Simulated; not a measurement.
**Single-point calculation, with input and output: WO$_{2}$ (part 2 of 2)**

The same run, continued: WO$_{2}$ (slab, 24 atoms in the cell); DFT r2SCAN, scalar-relativistic, plane waves, PAW, no spin polarisation; cutoff 500 eV, 13×5×1 k-mesh, Gaussian smearing of 0.1 eV. The structure derives from an entry of the Crystallography Open Database. It belongs to a series of runs on one base structure; here: functional: r2scan.

Geometry of the input (Å; fractional positions):
```
2.6697  0.0000  0.0000
0.0000  7.0077  0.0000
0.0000  0.0000  28.5904
O  0.0000  0.0000  0.2623
W  0.0000  0.5000  0.3162
W  0.5000  0.0000  0.3162
O  0.5000  0.2803  0.3162
O  0.5000  0.7197  0.3162
O  0.0000  0.0000  0.3700
O  0.0000  0.5000  0.3849
W  0.0000  0.0000  0.4387
W  0.5000  0.5000  0.4387
O  0.5000  0.7803  0.4387
O  0.5000  0.2197  0.4387
O  0.0000  0.5000  0.4926
O  0.0000  0.0000  0.5074
W  0.0000  0.5000  0.5613
W  0.5000  0.0000  0.5613
O  0.5000  0.2803  0.5613
O  0.5000  0.7197  0.5613
O  0.0000  0.0000  0.6151
O  0.0000  0.5000  0.6300
W  0.0000  0.0000  0.6838
W  0.5000  0.5000  0.6838
O  0.5000  0.7803  0.6838
O  0.5000  0.2197  0.6838
O  0.0000  0.5000  0.7377
```

Output, continued:
```
  k-point 0: bands = ["-73.1997", "-73.1996", "-73.1949", "-73.1949", "-73.1105", "-73.1105", "-73.0231", "-73.0231", "-37.0866", "-37.0866", "-36.9859", "-36.9848", "-36.9766", "-36.9739", "-36.9011", "-36.8965", "-36.8132", "-36.8085", "-36.8034", "-36.8034", "-36.7092", "-36.7074", "-36.6656", "-36.6654", "-36.1772", "-36.1769", "-36.1618", "-36.1618", "-35.9937", "-35.9937", "-35.9816", "-35.9814", "-18.3079", "-18.1217", "-17.9560", "-17.8749", "-17.7778", "-17.5101", "-17.2455", "-17.1881", "-16.7689", "-16.7447", "-16.5163", "-16.5148", "-16.4376", "-16.4020", "-14.6715", "-14.6705", "-5.7373", "-5.6994", "-5.6649", "-5.6308", "-5.3698", "-5.2681", "-4.3795", "-4.3130", "-4.2580", "-3.8986", "-3.0747", "-2.6621", "-2.5124", "-2.2231", "-2.0005", "-1.9595", "-1.8236", "-1.7499", "-1.7292", "-1.7191", "-1.7188", "-1.6473", "-1.6285", "-1.4162", "-1.2432", "-1.2379", "-1.1805", "-1.0733", "-1.0597", "-0.9735", "-0.8454", "-0.7093", "-0.4840", "-0.2451", "-0.0833", "-0.0380", "0.0396", "0.0891", "0.2631", "0.4106", "0.4195", "0.5300", "0.6305", "0.8911", "1.1487", "1.1524", "1.1839", "1.1858", "1.2709", "1.3149", "1.4199", "1.4271", "1.9640", "1.9684", "2.9058", "2.9063", "4.2285", "4.8583", "5.0325", "5.0464", "5.5954", "5.7959", "5.8153", "5.8426", "5.8448", "5.8642", "5.8819", "6.3108", "6.4450", "6.4502", "6.7775", "7.1023", "7.5688", "7.9853", "8.2602", "8.4240", "8.6920", "9.0383", "9.0556", "9.3573"]
  k-point 1: bands = ["-73.1997", "-73.1996", "-73.1949", "-73.1949", "-73.1105", "-73.1105", "-73.0231", "-73.0231", "-37.0796", "-37.0796", "-36.9858", "-36.9849", "-36.9689", "-36.9666", "-36.9007", "-36.8970", "-36.8128", "-36.8109", "-36.8109", "-36.8090", "-36.7171", "-36.7155", "-36.6656", "-36.6655", "-36.1771", "-36.1768", "-36.1617", "-36.1617", "-35.9938", "-35.9938", "-35.9816", "-35.9814", "-18.2328", "-18.0343", "-17.8451", "-17.8042", "-17.7473", "-17.4973", "-17.2472", "-17.1774", "-16.7859", "-16.7647", "-16.6440", "-16.6325", "-16.5569", "-16.5436", "-14.6699", "-14.6692", "-5.5123", "-5.4174", "-5.3729", "-5.3487", "-5.3290", "-5.1768", "-4.3130", "-4.2953", "-4.2130", "-3.7667", "-2.9583", "-2.6703", "-2.6398", "-2.4506", "-2.3825", "-2.2478", "-2.0890", "-1.9510", "-1.8986", "-1.7483", "-1.7318", "-1.6955", "-1.6565", "-1.6560", "-1.5835", "-1.5659", "-1.3546", "-1.0708", "-1.0591", "-0.9724", "-0.6358", "-0.5889", "-0.4930", "-0.3804", "-0.0472", "-0.0378", "0.0020", "0.0829", "0.2076", "0.2708", "0.2886", "0.3741", "0.4904", "0.8008", "1.2262", "1.2354", "1.3856", "1.4273", "1.5828", "1.6027", "1.6299", "1.6472", "1.9582", "1.9614", "2.9077", "2.9081", "4.4229", "4.8491", "5.0563", "5.1704", "5.7027", "5.8658", "5.8791", "6.0586", "6.0736", "6.0995", "6.1005", "6.3850", "6.4462", "6.4495", "6.5546", "6.8984", "7.3690", "7.7771", "8.5040", "8.7046", "8.9241", "9.2073", "9.2565", "9.3095"]
  k-point 2: bands = ["-73.1997", "-73.1996", "-73.1949", "-73.1949", "-73.1105", "-73.1105", "-73.0231", "-73.0231", "-37.0674", "-37.0673", "-36.9855", "-36.9851", "-36.9549", "-36.9540", "-36.8995", "-36.8981", "-36.8240", "-36.8240", "-36.8116", "-36.8102", "-36.7308", "-36.7301", "-36.6656", "-36.6656", "-36.1769", "-36.1768", "-36.1616", "-36.1616", "-35.9939", "-35.9939", "-35.9817", "-35.9816", "-18.0655", "-17.9432", "-17.7142", "-17.5707", "-17.5039", "-17.4766", "-17.2278", "-17.1875", "-16.9824", "-16.9278", "-16.8649", "-16.8518", "-16.7316", "-16.6965", "-14.6676", "-14.6673", "-5.3823", "-5.3732", "-4.6349", "-4.6281", "-4.5915", "-4.5434", "-4.3086", "-4.2788", "-3.8380", "-3.3874", "-3.3039", "-3.2082", "-3.1431", "-3.0510", "-3.0242", "-2.7550", "-2.6108", "-2.5618", "-2.5198", "-2.0465", "-1.7473", "-1.7433", "-1.7369", "-1.5385", "-1.5379", "-1.4595", "-1.4506", "-1.3402", "-1.0631", "-1.0577", "-0.5462", "-0.4553", "-0.2284", "-0.2190", "-0.0700", "-0.0163", "0.0433", "0.0455", "0.0954", "0.1435", "0.1694", "0.2045", "0.2605", "0.5793", "1.2996", "1.3063", "1.4079", "1.4263", "1.9514", "1.9524", "2.0022", "2.0034", "2.0401", "2.0472", "2.9107", "2.9109", "4.7835", "4.8617", "5.2297", "5.4491", "5.8700", "5.8752", "5.8975", "6.0317", "6.4417", "6.4457", "6.5347", "6.5383", "6.5391", "6.5452", "6.5697", "6.5727", "7.0676", "7.3275", "8.8723", "9.1038", "9.3100", "9.4236", "9.4594", "9.4618"]
  k-point 20: bands = ["-73.1111", "-73.1111", "-73.1054", "-73.1053", "-73.0216", "-73.0216", "-72.9338", "-72.9338", "-37.4315", "-37.4315", "-37.3960", "-37.3960", "-37.2507", "-37.2507", "-37.2380", "-37.2379", "-36.9350", "-36.9350", "-36.8353", "-36.8353", "-36.8197", "-36.8196", "-36.6900", "-36.6898", "-36.6717", "-36.6716", "-36.5968", "-36.5968", "-36.5032", "-36.5031", "-36.4515", "-36.4515", "-17.3942", "-17.3933", "-17.3597", "-17.3589", "-17.3071", "-17.3070", "-16.8956", "-16.8819", "-16.3842", "-16.3804", "-16.1751", "-16.1748", "-16.0874", "-16.0856", "-14.2989", "-14.2989", "-4.8961", "-4.8941", "-4.8403", "-4.8260", "-4.7484", "-4.7472", "-4.7268", "-4.7153", "-4.6461", "-4.6424", "-4.5810", "-4.5755", "-4.0415", "-3.9538", "-3.5802", "-3.5656", "-3.0456", "-3.0243", "-2.5249", "-2.5042", "-2.3008", "-2.1717", "-1.8361", "-1.8059", "-1.6606", "-1.6185", "-1.3484", "-1.3458", "-1.2926", "-1.2723", "-1.1248", "-1.0937", "-1.0809", "-0.9792", "-0.8702", "-0.8411", "-0.5570", "-0.5548", "-0.4441", "-0.3370", "-0.2209", "-0.0959", "0.2118", "0.2119", "0.8038", "0.8094", "1.1717", "1.1889", "2.7706", "2.8157", "3.1612", "3.2652", "3.3283", "3.4614", "4.2154", "4.2935", "4.7894", "4.8537", "5.7989", "5.8311", "5.9737", "5.9821", "6.0427", "6.1125", "6.4992", "6.5027", "8.3049", "8.3562", "8.4084", "8.4086", "8.4545", "8.5082", "8.7438", "8.7961", "8.8145", "8.8431", "8.9423", "8.9597", "9.3097", "9.3625"]
```

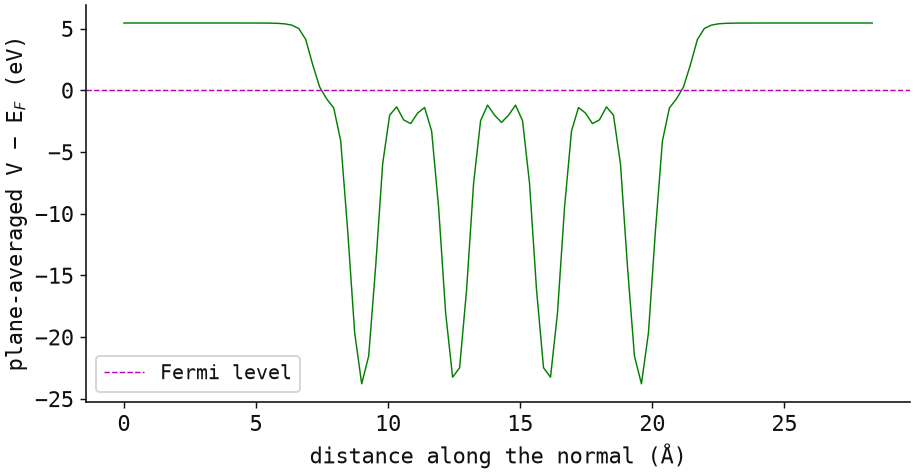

**Figure 1.** Plane average of the electrostatic potential energy of an electron across the cell, from the Fermi level. The vacuum level lies 5.46 eV above the Fermi level.

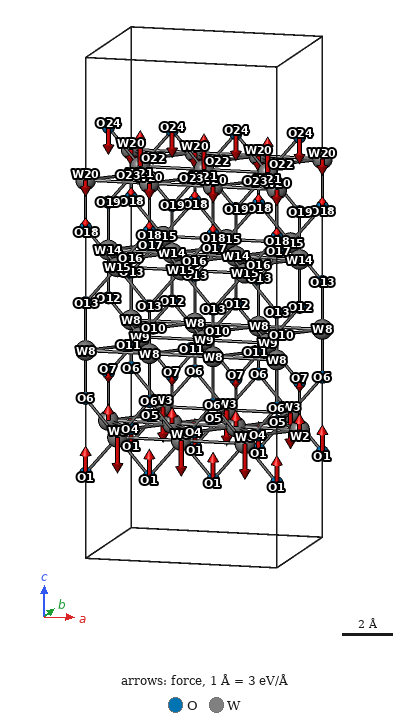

**Figure 2.** Forces on the atoms as red arrows (ball-and-stick view of the 3 × 1 repeat of the cell, with the vacuum cut short, seen slightly off an axis; atoms are numbered from 1 in the order of the input); the smallest are left out. The largest act on W3, W21 (4.50 eV/Å); O1, O24 (3.44 eV/Å); W2, W20 (2.11 eV/Å). The geometry is not a stationary point of this energy.

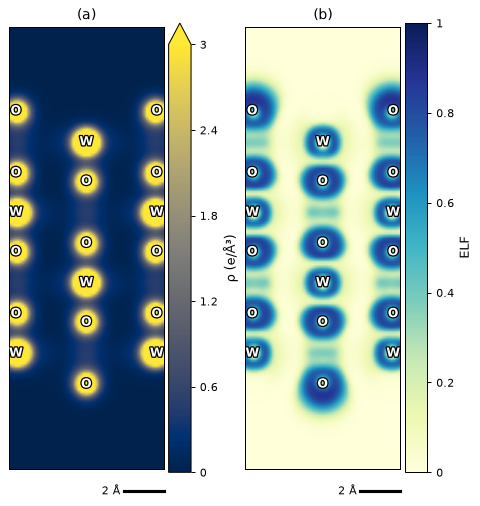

**Figure 3.** (a) valence electron density; (b) electron localisation function on the (100) plane of the calculation cell, a cut from vacuum to vacuum. The section cuts through O and W sites. W–O (1.96 Å): the density is about 0.91 e/Å³ at the midpoint; the ELF peaks at about 0.85 in the valence shell of O, 0.6 Å from its nucleus, and drops to about 0.20 between the two atoms; a polar contact without a shared pair, in a metal. The density dies away to nearly zero in the vacuum. The strong features right at W lie inside the PAW spheres (semicore, d or f shells) and say nothing about bonding. The plotted fields are those of the smooth pseudo-waves, so they aren't physical inside the PAW spheres.

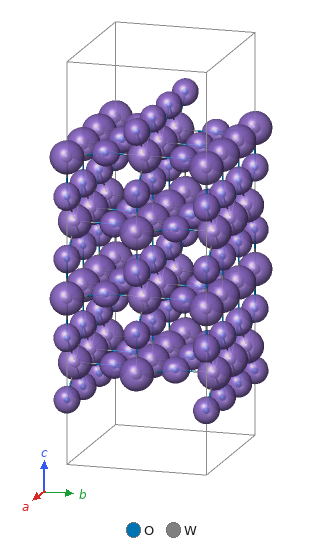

**Figure 4.** Isosurface of the valence electron density at 1.5 e/Å³ (purple), seen slightly off an axis. Sticks mark near contacts. At this value the density breaks into separate islands; it holds about 60 % of the electrons treated as valence (semicore included). It is pinched off along the W–O (1.96 Å), W–W (2.67 Å) and W–O (2.04 Å) contacts. On the grid the lowest density along these lines, outside the cores, is 0.88 e/Å³ (W–O, 1.96 Å), 0.47 e/Å³ (W–W, 2.67 Å) and 0.72 e/Å³ (W–O, 2.04 Å).

Key numbers:

- outcome: converged
- electrons treated: 208
- free energy: −92277.0399 eV
- work function, top face: 5.46 eV
- work function, bottom face: 5.46 eV
- Fermi energy: 4.428 eV
- gap on the k-point mesh: none (metallic)
- work function (upper face): 5.46 eV
- largest force (length of the vector): 4.498 eV/Å
- wall time: 1.8 min (CPU time 3.5 min)
- peak memory: 2.7 GiB

Notes:

Warnings of the run: the exchange-correlation potential is rough where the density is thin. Spin–orbit coupling is left out, which matters for W.

Hardware used: 2 threads of Intel Xeon 6975P-C (Granite Rapids). The host was shared, and the program was a development build.
